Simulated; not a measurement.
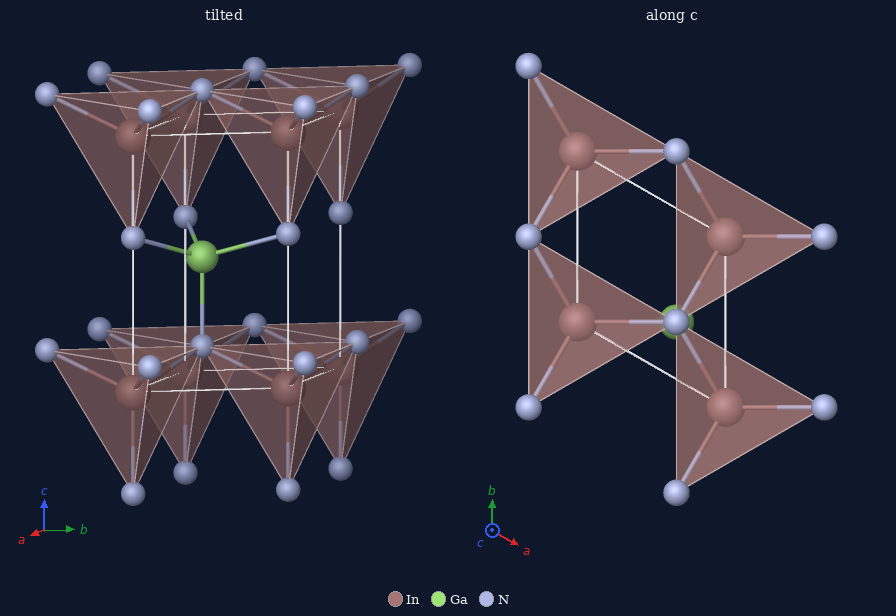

Polyhedral representation of a periodic structure, projected slightly off an axis and along the c axis. The edges of the conventional unit cell are marked. Some atoms of the next cells are drawn as well.

InGaN2, space group P3m1 (No. 156), a = 3.359 Å, b = 3.359 Å, c = 5.505 Å, α = 90.00°, β = 90.00°, γ = 120.00°. Starting structure: a structure listed in the Materials Project. Earlier steps of the study may have refined or changed the cell and positions. It was run through an electronic-structure code as a DFT input.

This one geometry was computed with an electronic-structure code (DFT, plane waves, PAW) at three levels of theory: PBE, r2SCAN and HSE06. It was relaxed beforehand with r2SCAN.

Which level gives the highest pressure at this volume, and what does that say about its equilibrium volume?

Highest: PBE (4.8 GPa), which points to the largest equilibrium volume. Lowest, with the smallest volume: HSE06 (-0.9 GPa). Levels within 0.5 GPa of each other can't be told apart.

How does the band gap change with the level of theory?

PBE: a gap of 0.35 eV, direct; r2SCAN: a gap of 0.67 eV, direct; HSE06: a gap of 1.41 eV, direct.

Collect the results in a table.

| level | cutoff (eV) | k-mesh of the run's cell | gap (eV) | pressure (GPa) |
| --- | --- | --- | --- | --- |
| PBE | 420 | 12×12×6 | 0.35 | 4.8 |
| r2SCAN | 500 | 12×12×6 | 0.67 | 0.0 |
| HSE06 | 420 | 6×6×4 | 1.41 | -0.9 |

Gaps are taken on the k-mesh, the band path or extra points of each run.

Wall times with 4 atoms in the input: PBE single point, 8.1 s; r2SCAN single point, 18 s; HSE06 single point, 2.4 min. They ran on 4 threads of Intel Xeon at 2.5 GHz (Skylake/Cascade Lake). Launch command: `dft run input.yaml --threads 4 --pin off --max-ram 4608MiB --backend cpu --events-out ev --progress --plain --runs-dir out`. Each time covers all that its run computed. The hosts were shared with other jobs. The program was a development build.
